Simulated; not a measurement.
**Run report: SnTe, geometry relaxation**

The run: geometry relaxation of SnTe (Fm-3m, 6 atoms in the cell). Method and program: DFT PBE, scalar-relativistic, plane waves, PAW, no spin polarisation.

The structure derives from a Materials Project entry. It belongs to a series of runs on one base structure; here: 3 of 3 Pb sites taken by Sn, cell and atoms relaxed. Figures and captions count atoms from 1; the log counts them from 0 in places.

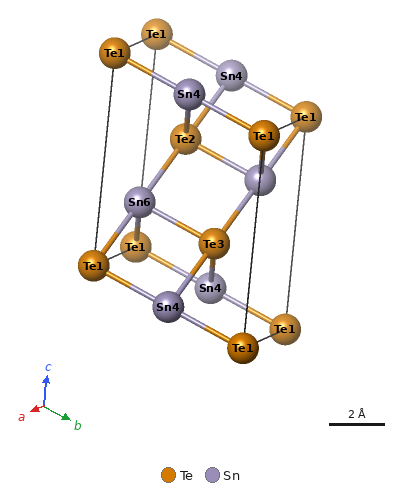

Fig. 1: The structure as given in the input (ball-and-stick view of the cell of the calculation, seen slightly off an axis; atoms are numbered from 1 in the order of the input).

### The input
```yaml
crystal:
  lattice:
    - [0.0, 3.205532722, -3.205532722]
    - [6.411065444, 0.0, 0.0]
    - [-3.205532722, -6.411065444, -3.205532722]
  atoms:
    - { symbol: Te, position: [1.0, 0.0, 1.0] }
    - { symbol: Te, position: [0.3333333333, 0.3333333333, 0.6666666667] }
    - { symbol: Te, position: [0.6666666667, 0.6666666667, 0.3333333333] }
    - { symbol: Sn, position: [0.0, 0.5, 0.0] }
    - { symbol: Sn, position: [0.3333333333, 0.8333333333, 0.6666666667] }
    - { symbol: Sn, position: [0.6666666667, 0.1666666667, 0.3333333333] }
basis:
  ecutwfc: 420
kpoints:
  mp_grid: { grid: [8, 8, 8] }
hamiltonian:
  xc: pbe
scf:
  occupations: { method: gaussian, width: 0.1 }
output:
  forces: true
  stress: true
  eigenvalues: true
  write_density: true
  write_potential: true
  elf: true
  volumetric_format: npy
relax:
  adjacent_minimum: "off"
  f_tol: 0.015
  max_steps: 60
  cell: { stress_tol: 0.15 }
```

Launch command:
```bash
dft run input.yaml --threads 1 --pin off --max-ram 2560MiB --backend cpu --events-out ev --progress --plain --runs-dir out
```

### The program's output
```
Engine: dft, x86_64-unknown-linux-gnu
Pseudopotentials: kind: paw
Pseudopotential: Te, paw, valence charge 16, recommended cutoff 420 eV (normal), Te.paw
Pseudopotential: Sn, paw, valence charge 14, recommended cutoff 420 eV (normal), Sn.paw
Functional definition: PBE
  parameter kappa = 0.804
  parameter beta = 0.06672455060314922
  exchange = pbe_x(kappa = kappa, mu = beta*pi^2/3)
  correlation = pbe_c(beta = beta)
Crystal: 6 atoms, lattice volume = 197.630 Å³
Basis set: ecut = 420 eV, 3827 PW (Γ), exchange–correlation on 64×90×108 points (8 copies of the dense FFT grid, shifted against one another)
Bands: 54, of which v1, the nominal top of the filled ones, is band 45 counted from 1 (44 counted from 0)
Symmetry: 24 space group operations
Space group: Fm-3m (ITA 225), of the structure as read, at distance tolerance 5.8e-5 Å
k-points: 95 of 512
Non-local potential: Te, projectors of the file, l = 0: 2, l = 1: 2, l = 2: 2, l = 3: 2
Non-local potential: Sn, projectors of the file, l = 0: 2, l = 1: 2, l = 2: 2, l = 3: 2
PAW form: soft (Blöchl's): semilocal exchange-correlation on the pseudo side does not see the compensation charge
PAW one-centre angular grid: Te, 590 points (default); XC on 64 Gauss nodes
PAW one-centre angular grid: Sn, 590 points (default); XC on 64 Gauss nodes
Initial density: superposition of atomic densities (neutral atoms: chi_scale 0, normalization atom), corrected by the library's trained network
Initial wavefunctions: pseudopotential atomic-orbital guess
Functional: x = pbe(κ = 0.804, μ = 0.2195149727645171), c = pbe(β = 0.06672455060314922)
SCF iter   1: F=—  HF=-39014.242840 eV  |F-HF|=—  |Δ(HF+E_count)|=         —  Δρ=5.28e-4  dr2=3.36e-4  ethr=1.77e-3  ⟨swp⟩=7.9  Hψ=20751  notcnv=0
preconditioner: auto → Kerker (q_TF=auto, 2.393 Å⁻¹)  [metal: Δε(μ)=0.054 eV  Ē_g=7.757 eV  σ=0.100 eV  W_gap=0.30  n_scr=38 (ndim 8)  ℏωp=14.5 eV  f_vac=0.014  D(μ)=0.17/eV (n_scr^D=0)]
SCF iter   2: F=—  HF=-39014.239658 eV  |F-HF|=—  |Δ(HF+E_count)|=   3.18e-3  Δρ=4.45e-4  dr2=2.77e-4  ethr=3.74e-7  ⟨swp⟩=3.5  Hψ=13192  notcnv=0
SCF iter   3: F=—  HF=-39014.239749 eV  |F-HF|=—  |Δ(HF+E_count)|=   9.11e-5  Δρ=2.81e-4  dr2=1.25e-4  ethr=3.08e-7  ⟨swp⟩=2.0  Hψ=7686  notcnv=0
SCF iter   4: F=—  HF=-39014.239804 eV  |F-HF|=—  |Δ(HF+E_count)|=   5.50e-5  Δρ=1.50e-4  dr2=3.78e-5  ethr=1.39e-7  ⟨swp⟩=2.1  Hψ=7542  notcnv=0
SCF iter   5: F=—  HF=-39014.239822 eV  |F-HF|=—  |Δ(HF+E_count)|=   1.84e-5  Δρ=8.25e-5  dr2=9.91e-6  ethr=4.20e-8  ⟨swp⟩=2.0  Hψ=7735  notcnv=0
SCF iter   6: F=—  HF=-39014.239817 eV  |F-HF|=—  |Δ(HF+E_count)|=   5.27e-6  Δρ=4.00e-5  dr2=2.52e-6  ethr=1.10e-8  ⟨swp⟩=2.0  Hψ=6299  notcnv=0
SCF iter   7: F=—  HF=-39014.239815 eV  |F-HF|=—  |Δ(HF+E_count)|=   1.64e-6  Δρ=1.09e-5  dr2=1.94e-7  ethr=2.80e-9  ⟨swp⟩=2.1  Hψ=9038  notcnv=0
SCF iter   8: F=-39014.239815 eV  HF=-39014.239815 eV  |F-HF|=1.49e-8  |Δ(HF+E_count)|=   1.22e-7  Δρ=2.62e-6  dr2=1.20e-8  ethr=1.11e-10  ⟨swp⟩=14.1  Hψ=38501  notcnv=0
SCF 1 converged in 8 iterations: F = -39014.239815 eV  dr2 = 1.20e-8
  greatest PAW one-centre occupation: 0.998 electrons in one spin orbital (limit 2), on the Te atom at site 2 (counted from 0), in its partial waves of l = 2
relax step   1: F+E_penalty+E_count = -39014.23981501 eV  Δ(F+E_penalty+E_count) = +0.000e0 eV  max|allowed force component| = 4.711e-27 eV/Å  Δτ_max = 0.0000 Å  P = -0.022 GPa  Ω = 197.630 Å³  (8 SCF iters, dr2 threshold 1.00e-7 eV, accepted)
Initial density: handed on by an earlier stage of this run
Initial wavefunctions: pseudopotential atomic-orbital guess (no wavefunctions were taken with the density)
iter 1 solved again at ethr=2.42e-7 eV; its pass at ethr=3.10e-3 eV (dr2=2.18e-4 eV) is discarded
SCF iter   1: F=—  HF=-39014.239810 eV  |F-HF|=—  |Δ(HF+E_count)|=         —  Δρ=2.57e-6  dr2=1.78e-8  ethr=2.42e-7  ⟨swp⟩=3.8  Hψ=34382  notcnv=0
eigensolver tolerance schedule: the retry pair's looser diagonalisation over-reported the residual by 12253.40 of it (diagonalisation noise at 21.84 of the residual, at the tolerance the schedule requests for it); recorded, not acted on — ethr = c·dr2/N_el stays at c = 1.0e-1
preconditioner: auto → Kerker (q_TF=auto, 2.393 Å⁻¹)  [metal: Δε(μ)=0.053 eV  Ē_g=7.756 eV  σ=0.100 eV  W_gap=0.29  n_scr=38 (ndim 8)  ℏωp=14.5 eV  f_vac=0.013  D(μ)=0.17/eV (n_scr^D=0)]
SCF iter   2: F=—  HF=-39014.239815 eV  |F-HF|=—  |Δ(HF+E_count)|=   5.33e-6  Δρ=1.17e-6  dr2=2.52e-9  ethr=1.97e-11  ⟨swp⟩=4.0  Hψ=13765  notcnv=0
SCF iter   3: F=-39014.239815 eV  HF=-39014.239815 eV  |F-HF|=1.38e-10  |Δ(HF+E_count)|=   1.09e-9  Δρ=2.67e-7  dr2=3.30e-10  ethr=1.00e-12  ⟨swp⟩=10.9  Hψ=32022  notcnv=0
SCF 2 converged in 3 iterations: F = -39014.239815 eV  dr2 = 3.30e-10
relax step   2: F+E_penalty+E_count = -39014.23981501 eV  Δ(F+E_penalty+E_count) = -6.985e-9 eV  max|allowed force component| = 6.427e-27 eV/Å  Δτ_max = 0.0000 Å  P = -0.022 GPa  Ω = 197.630 Å³  stress off target by 2.48e-2 GPa  SCF on the basis re-selected at this cell (its energy is not comparable with the rows above)  (3 SCF iters)
```

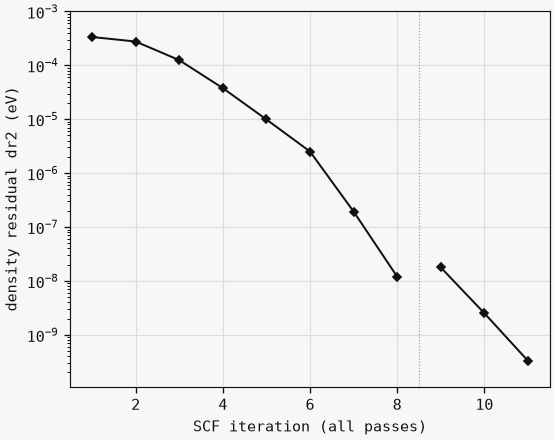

Fig. 2: Convergence of the self-consistent field: density residual dr2 against the SCF iteration. The dotted lines part the SCF passes of the relaxation: geometry steps, rejected trials and re-solves on a re-selected basis. The passes take 8 and 3 iterations.

```
basis re-selected at this cell: Δ(F+E_penalty+E_count) = -6.985e-9 eV, ΔP = +0.000 GPa vs the last step (what re-selecting the basis moved, of the pressure what is left beyond the Pulay correction that the steps carried, after the strain that the cell walked since its last selection, with what the two solves' SCF thresholds leave and, on support functions, any second-order correction that the steps lacked; it is no measure of the basis error at this ecutwfc). This SCF's stress stands 2.48e-2 GPa from its target on what of the cell is left free (relax.cell.stress_tol is 1.50e-1 GPa) and its largest allowed force component is 6.43e-27 eV/Å (relax.f_tol is 1.50e-2 eV/Å): within both
SCF converged after 3 iterations
Free energy (F): -39014.239815 eV
Harris-Foulkes:  -39014.239815 eV  (|F-HF|=1.38e-10)
Internal energy: -39014.238974 eV  (E = F + TS)
E sigma→0 (E₀):  -39014.239395 eV
Entropy (-TS):   -0.000841 eV (-0.140 meV/atom)
Fermi energy:    8.940945 eV
--- Per-component energies (eV) ---
  E_band       = -1119.051863
  E_kinetic    = 1094.702435
  E_local      = -6696.183261  (includes V_loc(G=0)·N_el)
  E_nonlocal   = -1029.401865
  E_hartree    = 4151.194506
  E_xc         = -1521.620243
  E_vxc        = -600.657859  (∫ρ·V_xc dr)
  E_paw        = -26386.174991  (= ΣΔE_a)
  E_vpaw       = -2189.899141  (= ΣTr[D̂ρ^β])
  E_aug_tail   = -0.000547  (compensation charges beyond the density's cutoff)
  E_ewald      = -8626.755008
  E_smearing   = -0.000841  (= −TS)
  E_closure    = 0.000000  (closes the sum)
  Σ components = -39014.239815   (vs F -39014.239815, Δ=0.00e0)
--- Forces (eV/Å), atoms counted from 1 ---
  atom   1  Te     0.00000000     0.00000000     0.00000000
  atom   2  Te    -0.00000000    -0.00000000    -0.00000000
  atom   3  Te     0.00000000    -0.00000000    -0.00000000
  atom   4  Sn     0.00000000     0.00000000     0.00000000
  atom   5  Sn    -0.00000000     0.00000000     0.00000000
  atom   6  Sn     0.00000000     0.00000000     0.00000000
  max |Σ_I F_I| component: 1.47e-26 eV/Å
--- Stress (GPa, compression-positive) ---
       -0.017147       0.000000       0.000000
        0.000000      -0.023858      -0.000920
        0.000000      -0.000920      -0.023858
  P = ⅓ Tr σ = -0.0216 GPa (-0.216 kbar)
--- Band table (eV; the first three rows and the last of 95) ---
  k-point 0: bands = ["-28.0018", "-28.0016", "-28.0016", "-28.0015", "-28.0015", "-28.0015", "-27.9989", "-27.9988", "-27.9986", "-27.9986", "-27.9985", "-27.9981", "-27.9981", "-27.9979", "-27.9979", "-12.9775", "-12.9775", "-12.9700", "-12.9700", "-12.9691", "-12.9689", "-12.9674", "-12.9667", "-12.9665", "-12.9648", "-12.9648", "-12.9615", "-12.9615", "-12.9610", "-12.9610", "-3.5113", "-2.1161", "-2.1161", "1.4334", "1.4334", "4.0463", "4.3620", "4.3620", "6.2385", "6.2385", "6.8316", "6.8316", "6.9167", "6.9169", "6.9169", "11.0645", "11.0645", "11.2991", "11.2991", "12.1615", "12.1619", "12.1623", "13.7867", "13.7870"]
  k-point 1: bands = ["-28.0018", "-28.0016", "-28.0016", "-28.0015", "-28.0015", "-28.0015", "-27.9988", "-27.9988", "-27.9987", "-27.9985", "-27.9985", "-27.9982", "-27.9980", "-27.9980", "-27.9978", "-12.9794", "-12.9757", "-12.9714", "-12.9692", "-12.9692", "-12.9684", "-12.9672", "-12.9666", "-12.9664", "-12.9663", "-12.9632", "-12.9629", "-12.9620", "-12.9602", "-12.9601", "-3.4750", "-2.2475", "-2.0686", "1.3757", "1.6770", "3.8541", "4.0814", "4.7070", "5.8939", "6.3379", "6.6462", "6.8480", "6.9605", "7.0914", "7.3714", "10.3817", "10.6286", "11.8386", "11.8442", "11.8489", "11.9118", "12.1660", "13.1485", "13.3505"]
  k-point 2: bands = ["-28.0018", "-28.0017", "-28.0016", "-28.0015", "-28.0014", "-28.0014", "-27.9990", "-27.9987", "-27.9987", "-27.9985", "-27.9984", "-27.9983", "-27.9982", "-27.9979", "-27.9977", "-12.9810", "-12.9740", "-12.9723", "-12.9700", "-12.9696", "-12.9682", "-12.9668", "-12.9668", "-12.9664", "-12.9654", "-12.9641", "-12.9631", "-12.9622", "-12.9595", "-12.9590", "-3.3680", "-2.4596", "-2.0739", "1.5244", "2.0267", "3.3956", "3.8748", "5.1018", "5.6369", "5.8997", "6.6478", "7.0609", "7.0840", "7.5046", "7.9481", "9.8668", "10.0026", "11.1594", "11.1617", "11.9039", "12.1839", "12.6303", "12.9489", "12.9832"]
  k-point 94: bands = ["-28.0019", "-28.0017", "-28.0017", "-28.0013", "-28.0013", "-28.0011", "-27.9985", "-27.9985", "-27.9984", "-27.9983", "-27.9983", "-27.9981", "-27.9980", "-27.9980", "-27.9979", "-12.9782", "-12.9747", "-12.9747", "-12.9724", "-12.9724", "-12.9694", "-12.9653", "-12.9653", "-12.9647", "-12.9638", "-12.9617", "-12.9617", "-12.9612", "-12.9612", "-12.9583", "-2.2823", "-2.2823", "-2.0249", "1.0124", "1.0124", "1.7149", "4.4122", "4.4129", "6.0761", "6.0761", "6.4881", "6.4881", "8.0345", "8.0345", "8.1022", "9.3331", "9.3331", "9.7731", "10.6500", "10.6500", "11.2804", "11.2804", "13.5132", "13.5132"]
--- Relaxed structure (1 steps of the walk, 1 accepted, 1 SCFs on fresh bases) ---
  F+E_penalty+E_count = -39014.23981501 eV   max|allowed force component| = 6.427e-27 eV/Å   (the final SCF, on the basis selected at the relaxed cell)
  cell:  # Å, volume = 197.6296 Å³
    - [0.0, 3.205532722, -3.205532722]
    - [6.411065444, 0.0, 0.0]
    - [-3.205532722, -6.411065444, -3.205532722]
  atoms:
    - { symbol: Te, position: [1.0, -5.551115123125783e-17, 1.0] }
    - { symbol: Te, position: [0.33333333333333326, 0.33333333333333326, 0.6666666666666665] }
    - { symbol: Te, position: [0.6666666666666665, 0.6666666666666665, 0.33333333333333326] }
    - { symbol: Sn, position: [0.0, 0.5, 0.0] }
    - { symbol: Sn, position: [0.33333333333333326, 0.8333333333333334, 0.6666666666666665] }
    - { symbol: Sn, position: [0.6666666666666665, 0.16666666666666663, 0.33333333333333326] }
```

### Trajectory as extended XYZ (Å, eV, eV/Å), 2 frames, from step=1 to step=2
```
6
Lattice="0.0000 3.2055 -3.2055 6.4111 0.0000 0.0000 -3.2055 -6.4111 -3.2055" Properties=species:S:1:pos:R:3:forces:R:3 step=1 energy=-39014.23982 pressure_GPa=-0.02
Te   -3.2055   -3.2055   -6.4111    0.0000   0.0000   0.0000
Te    0.0000   -3.2055   -3.2055    0.0000   0.0000   0.0000
Te    3.2055    0.0000   -3.2055    0.0000   0.0000   0.0000
Sn    3.2055    0.0000    0.0000    0.0000   0.0000   0.0000
Sn    3.2055   -3.2055   -3.2055    0.0000   0.0000   0.0000
Sn    0.0000    0.0000   -3.2055    0.0000   0.0000   0.0000
6
Lattice="0.0000 3.2055 -3.2055 6.4111 0.0000 0.0000 -3.2055 -6.4111 -3.2055" Properties=species:S:1:pos:R:3:forces:R:3 step=2 energy=-39014.23982 pressure_GPa=-0.02
Te   -3.2055   -3.2055   -6.4111    0.0000   0.0000   0.0000
Te    0.0000   -3.2055   -3.2055    0.0000   0.0000   0.0000
Te    3.2055    0.0000   -3.2055    0.0000   0.0000   0.0000
Sn    3.2055    0.0000    0.0000    0.0000   0.0000   0.0000
Sn    3.2055   -3.2055   -3.2055    0.0000   0.0000   0.0000
Sn    0.0000    0.0000   -3.2055    0.0000   0.0000   0.0000
```

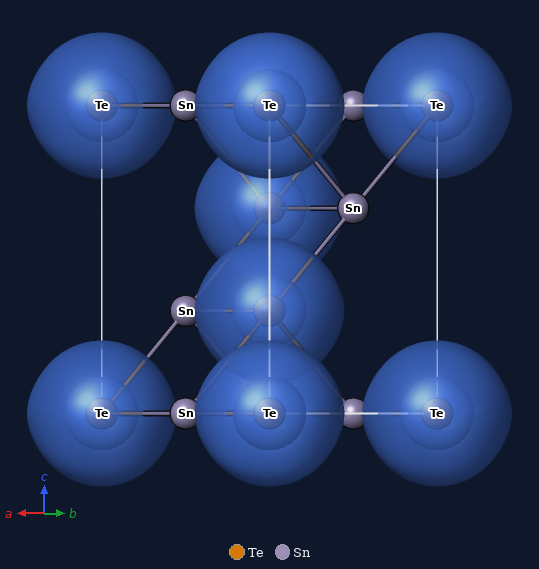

Fig. 3: Isosurface of the electron localisation function at 0.45 (blue), seen along [110]. Only the valence region is drawn (cores and ρ < 0.01 e/Å³ removed). Sticks mark near contacts. The outline is the calculation cell. Values along some short contacts: Sn–Te (3.21 Å): the ELF peaks at about 0.65 in the valence shell of Te, 1.3 Å from its nucleus, and drops to about 0.35 between the two atoms. In a PAW calculation such maps are meaningful between the atoms, not at the nuclei.

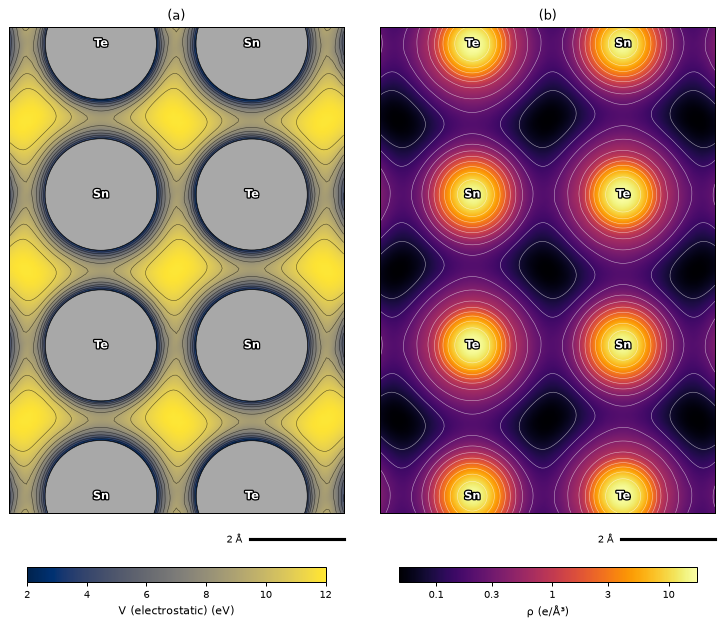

Fig. 4: (a) electrostatic potential (local pseudopotential plus Hartree) felt by an electron; (b) valence charge density (pseudo) on the (101) plane of the calculation cell. Grey discs, where drawn, cover atomic cores. The plane passes through Te and Sn nuclei. Sn–Te (3.21 Å): the density is about 0.21 e/Å³ at the midpoint. Away from the nuclei the density in this plane falls to 0.05 e/Å³ at its lowest. Outside the cores the potential energy rises away from the atoms and is highest about 2.2 Å from the nearest atoms; outside the discs it spans about 9 eV, and its zero is arbitrary.

### Summary

| quantity | value |
| --- | --- |
| outcome | converged |
| space group (tolerance 0.01 Å) | Fm-3m (225) |
| electrons treated | 90 |
| free energy | −39014.2398 eV |
| Fermi energy | 8.941 eV |
| gap on the k-point mesh | 0.05 eV |
| pressure | −0.02 GPa |
| final volume | 197.63 Å³ |
| largest force (length of the vector) at the end | under 0.001 eV/Å |
| final cell | a = 4.533 Å, b = 6.411 Å, c = 7.852 Å, α = 114.09°, β = 106.78°, γ = 90.00° |
| hardware | 1 thread of Intel Xeon (Granite Rapids), 192 GiB of memory available, shared host |
| wall time | 58 s |
| peak memory | 0.97 GiB |
